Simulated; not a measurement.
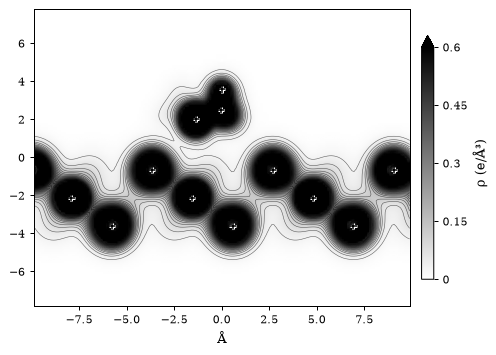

The valence electron density on a plane through atoms (crosses mark nuclei in the plane).

Computed with an electronic-structure code, DFT PBE+D3(BJ), scalar-relativistic, plane waves, PAW.

Candidates:
A. Na, a = 4.08 Å, b = 4.08 Å, c = 4.08 Å, α = 90.00°, β = 90.00°, γ = 90.00°. Space group Im-3m; computed without spin polarisation.
B. B₁₆HN₁₆ (cell charge −1, with a compensating background) (cell with a defect), a = 6.66 Å, b = 6.66 Å, c = 6.66 Å, α = 97.63°, β = 97.63°, γ = 97.63°. 
C. Sn₉H₆C₂S₁₈O (slab), a = 11.01 Å, b = 11.01 Å, c = 23.72 Å, α = 90.00°, β = 90.00°, γ = 120.00°. 

### Which system is this?

Candidate C: Sn₉H₆C₂S₁₈O on the (110) plane of the calculation cell, a cut from vacuum to vacuum, which holds S, Sn, C, O and H. C–H (1.11 Å): the density is about 2 e/Å³ at the midpoint. C–O (1.42 Å): the density is about 2.1 e/Å³ at the midpoint.

Timing: 3 timed runs behind this took 3.2 to 51 s of wall time each, on 4 threads of Arm Neoverse V1 or Arm Neoverse V2. The hosts were shared with other jobs. The program was a development build.
